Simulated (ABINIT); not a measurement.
## Run report: PbO2, optical-spectrum calculation (part 1 of 2)

PbO2 (Fm-3m, 3 atoms in the cell), computed with Kohn-Sham DFT of a periodic cell, LDA, PseudoDojo NC SR LDA v0.4.1 standard, no spin polarisation (ABINIT 10.8.3).

The structure derives from a Materials Project entry.

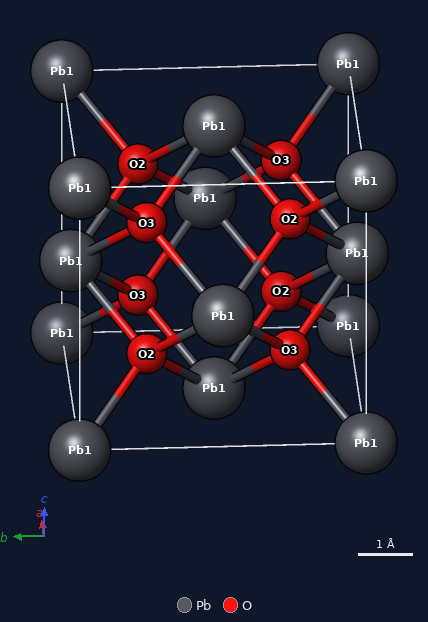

Fig. 1: The structure (ball-and-stick view of the cell 4 times as large as that of the calculation, set on its symmetry axes, seen at an oblique angle; atoms are numbered from 1 in the order of the input).

**Key numbers**

| quantity | value |
| --- | --- |
| outcome | converged |
| space group (tolerance 0.01 Å) | Fm-3m (225) |
| electrons treated | 26 |
| free energy | −2808.1206 eV |
| Fermi energy of the self-consistent step | 3.843 eV |
| pressure | −11.10 GPa |
| largest force (length of the vector) | under 0.001 eV/Å |
| hardware | 1 thread of Arm Neoverse V2, 24 GiB of memory available, shared host |

**Notes**

Points of doubt noted for this run: cutoff too low for stress; no intraband term. Spin–orbit coupling is left out, which matters for Pb. The cell is under a tension of 11.1 GPa at this level, so it is not at its volume of zero pressure.

**Input file**
```
# Datasets
ndtset 3

# Pseudopotentials
pp_dirpath "./"
pseudos "Pb.upf, O.upf"

# Structure
acell 3*1.0
rprim
     0.0000000000     5.1060248709     5.1060248709
     5.1060248709     0.0000000000     5.1060248709
     5.1060248709     5.1060248709     0.0000000000
ntypat 2
znucl 82 8
natom 3
typat 1 2 2
xred
            0.0            0.0            0.0
            3/4            3/4            3/4
            1/4            1/4            1/4

# Plane-wave basis
ecut 35.0

# k points
ngkpt 6 6 6
nshiftk 4
shiftk
     0.5000000000     0.5000000000     0.5000000000
     0.5000000000     0.0000000000     0.0000000000
     0.0000000000     0.5000000000     0.0000000000
     0.0000000000     0.0000000000     0.5000000000
istwfk *1

# Exchange and correlation
ixc 7

# Bands and occupations
occopt 3
tsmear 0.00183747

# SCF cycle
nstep 80

# Output
iomode 3
prteig 0
prtebands 0

# Dataset 1: ground state
nband1 17
tolvrs1 1.0e-12
prtden1 1
prtwf1 0
kptopt1 1

# Dataset 2: empty bands at fixed density
iscf2 -3
getden2 1
nband2 29
nbdbuf2 4
tolwfr2 1.0e-12
nstep2 120
prtden2 0
kptopt2 1

# Dataset 3: wave functions and velocity matrix elements in the full zone
optdriver3 8
wfk_task3 "wfk_optics_fullbz"
getwfk3 2
nband3 25
kptopt3 1
prtevk3 1
inclvkb3 2
```

**File optic.abi**
```
&FILES
 ddkfile_1 = 'runo_DS3_1_EVK.nc',
 ddkfile_2 = 'runo_DS3_2_EVK.nc',
 ddkfile_3 = 'runo_DS3_3_EVK.nc',
 wfkfile = 'runo_DS3_WFK.nc'
/
&PARAMETERS
 broadening = 0.003675,
 domega = 0.002,
 maxomega = 0.8,
 scissor = 0.000000,
 tolerance = 0.002
/
&COMPUTATIONS
 num_lin_comp = 1,
 lin_comp = 11,
 num_nonlin_comp = 0
/
```

Launched with:
```bash
abinit run.abi > log 2>&1
optic optic.abi > optic.log 2>&1
```

**Output**
```
.Version 10.8.3 of ABINIT
 DATASET    1 : space group Fm -3 m (#225); Bravais cF (face-center cubic)
================================================================================
 Values of the parameters that define the memory need for DATASET  1.
     intxc =       0    ionmov =       0      iscf =       7    lmnmax =       6
     lnmax =       6     mgfft =      40  mpssoang =       3    mqgrid =    3001
     natom =       3  nloc_mem =       1    nspden =       1   nspinor =       1
    nsppol =       1      nsym =      48    n1xccc =    2501    ntypat =       2
    occopt =       3   xclevel =       1
       mpw =        2682          nfft =       64000          nkpt =          28
================================================================================
================================================================================

 DATASET    2 : space group Fm -3 m (#225); Bravais cF (face-center cubic)
================================================================================
 Values of the parameters that define the memory need for DATASET  2.
     intxc =       0    ionmov =       0      iscf =      -3    lmnmax =       6
     lnmax =       6     mgfft =      40  mpssoang =       3    mqgrid =    3001
     natom =       3  nloc_mem =       1    nspden =       1   nspinor =       1
    nsppol =       1      nsym =      48    n1xccc =    2501    ntypat =       2
    occopt =       3   xclevel =       1
       mpw =        2682          nfft =       64000          nkpt =          28
================================================================================
================================================================================

 DATASET    3 : space group Fm -3 m (#225); Bravais cF (face-center cubic)
================================================================================
 Values of the parameters that define the memory need for DATASET  3.
     intxc =       0    ionmov =       0      iscf =       7    lmnmax =       6
     lnmax =       6     mgfft =      40  mpssoang =       3    mqgrid =    3001
     natom =       3  nloc_mem =       1    nspden =       1   nspinor =       1
    nsppol =       1      nsym =      48    n1xccc =    2501    ntypat =       2
    occopt =       3   xclevel =       1
       mpw =        2682          nfft =       64000          nkpt =          28
================================================================================
================================================================================

--------------------------------------------------------------------------------
------------- Echo of variables that govern the present computation ------------
--------------------------------------------------------------------------------
 -outvars: echo values of preprocessed input variables --------
            acell      1.0000000000E+00  1.0000000000E+00  1.0000000000E+00 Bohr
              amu      2.07200000E+02  1.59994000E+01
             ecut      3.50000000E+01 Hartree
           getden1          0
           getden2          1
           getden3          0
           getwfk1          0
           getwfk2          0
           getwfk3          2
             iscf1          7
             iscf2         -3
             iscf3          7
              ixc           7
           jdtset        1    2    3
         kptrlatt        6   -6    6     -6    6    6     -6   -6    6
          kptrlen      6.12722985E+01
            natom           3
            nband1         17
            nband2         29
            nband3         25
           nbdbuf1          0
           nbdbuf2          4
           nbdbuf3          0
           ndtset           3
            ngfft          40      40      40
             nkpt          28
            nstep1         80
            nstep2        120
            nstep3         80
             nsym          48
           ntypat           2
           occopt           3
        optdriver1          0
        optdriver2          0
        optdriver3          8
           prtden1          1
           prtden2          0
           prtden3          1
        prtebands           0
           prteig           0
           prtevk1          0
           prtevk2          0
           prtevk3          1
            prtwf1          0
            prtwf2          1
            prtwf3          1
            rprim      0.0000000000E+00  5.1060248709E+00  5.1060248709E+00
                       5.1060248709E+00  0.0000000000E+00  5.1060248709E+00
                       5.1060248709E+00  5.1060248709E+00  0.0000000000E+00
           shiftk      5.00000000E-01  5.00000000E-01  5.00000000E-01
          spgroup         225
           tolvrs1     1.00000000E-12
           tolvrs2     0.00000000E+00
           tolvrs3     0.00000000E+00
           tolwfr1     0.00000000E+00
           tolwfr2     1.00000000E-12
           tolwfr3     0.00000000E+00
           tsmear      1.83747000E-03 Hartree
            typat      1  2  2
         wfk_task1          0
         wfk_task2          0
         wfk_task3          7
           xangst      0.0000000000E+00  0.0000000000E+00  0.0000000000E+00
                       4.0529879972E+00  4.0529879972E+00  4.0529879972E+00
                       1.3509959991E+00  1.3509959991E+00  1.3509959991E+00
            xcart      0.0000000000E+00  0.0000000000E+00  0.0000000000E+00
                       7.6590373063E+00  7.6590373063E+00  7.6590373063E+00
                       2.5530124354E+00  2.5530124354E+00  2.5530124355E+00
             xred      0.0000000000E+00  0.0000000000E+00  0.0000000000E+00
                       7.5000000000E-01  7.5000000000E-01  7.5000000000E-01
                       2.5000000000E-01  2.5000000000E-01  2.5000000000E-01
            znucl       82.00000    8.00000

================================================================================

 chkinp: Checking input parameters for consistency, jdtset=   1.

 chkinp: Checking input parameters for consistency, jdtset=   2.

 chkinp: Checking input parameters for consistency, jdtset=   3.

================================================================================
== DATASET  1 ==================================================================

--- !DatasetInfo
iteration_state: {dtset: 1, }
dimensions: {natom: 3, nkpt: 28, mband: 17, nsppol: 1, nspinor: 1, nspden: 1, mpw: 2682, }
cutoff_energies: {ecut:  35.0, pawecutdg:  -1.0, }
electrons: {nelect:   2.60000000E+01, charge:   0.00000000E+00, occopt:   3.00000000E+00, tsmear:   1.83747000E-03, }
meta: {optdriver: 0, ionmov: 0, optcell: 0, iscf: 7, paral_kgb: 0, }
...

 Exchange-correlation functional for the present dataset will be:
  LDA: Perdew-Wang 92 LSD fit to Ceperley-Alder data - ixc=7
  J.P.Perdew and Y.Wang, PRB 45, 13244 (1992)

 Real(R)+Recip(G) space primitive vectors, cartesian coordinates (Bohr,Bohr^-1):
 R(1)=  0.0000000  5.1060249  5.1060249  G(1)= -0.0979235  0.0979235  0.0979235
 R(2)=  5.1060249  0.0000000  5.1060249  G(2)=  0.0979235 -0.0979235  0.0979235
 R(3)=  5.1060249  5.1060249  0.0000000  G(3)=  0.0979235  0.0979235 -0.0979235
 Unit cell volume ucvol=  2.6624335E+02 bohr^3
 Angles (23,13,12)=  6.00000000E+01  6.00000000E+01  6.00000000E+01 degrees

 getcut: wavevector=  0.0000  0.0000  0.0000  ngfft=  40  40  40
         ecut(hartree)=     35.000   => boxcut(ratio)=   2.08000

--- Pseudopotential description ------------------------------------------------
- pspini: atom type   1  psp file is ./Pb.upf
  82.00000  14.00000  180309                  znucl, zion, pspdat
12 -1012 2 -1 1638                            pspcod,pspxc,lmax,lloc,mmax
     nproj     2     2     2

- pspini: atom type   2  psp file is ./O.upf
   8.00000   6.00000  201201                  znucl, zion, pspdat
12 -1012 2 -1 926                             pspcod,pspxc,lmax,lloc,mmax
     nproj     2     2     1

   1.47400595E+03                                ecore*ucvol(ha*bohr**3)
--------------------------------------------------------------------------------

================================================================================

--- !BeginCycle
iteration_state: {dtset: 1, }
solver: {iscf: 7, nstep: 80, nline: 4, wfoptalg: 0, }
tolerances: {tolvrs: 1.00E-12, }
...

     iter   Etot(hartree)      deltaE(h)  residm     vres2
 ETOT  1  -102.91878871488    -1.029E+02 1.552E-01 7.031E+02
 ETOT  2  -102.99887396022    -8.009E-02 2.572E-02 6.908E+02
 ETOT  3  -103.19363371282    -1.948E-01 7.342E-03 1.104E+01
 ETOT  4  -103.19649184544    -2.858E-03 4.686E-03 1.505E-01
 ETOT  5  -103.19652496290    -3.312E-05 2.093E-03 7.306E-03
 ETOT  6  -103.19652727369    -2.311E-06 3.444E-03 1.721E-05
 ETOT  7  -103.19652727723    -3.540E-09 4.455E-04 1.326E-06
 ETOT  8  -103.19652727743    -1.930E-10 7.335E-04 2.396E-08
 ETOT  9  -103.19652727743    -3.268E-12 6.232E-05 1.718E-10
 ETOT 10  -103.19652727743    -1.137E-12 1.333E-04 7.919E-13

 At SCF step   10       vres2   =  7.92E-13 < tolvrs=  1.00E-12 =>converged.

 Cartesian components of stress tensor (hartree/bohr^3)
  sigma(1 1)=  3.77351787E-04  sigma(3 2)=  0.00000000E+00
  sigma(2 2)=  3.77351787E-04  sigma(3 1)=  0.00000000E+00
  sigma(3 3)=  3.77351787E-04  sigma(2 1)=  0.00000000E+00
```
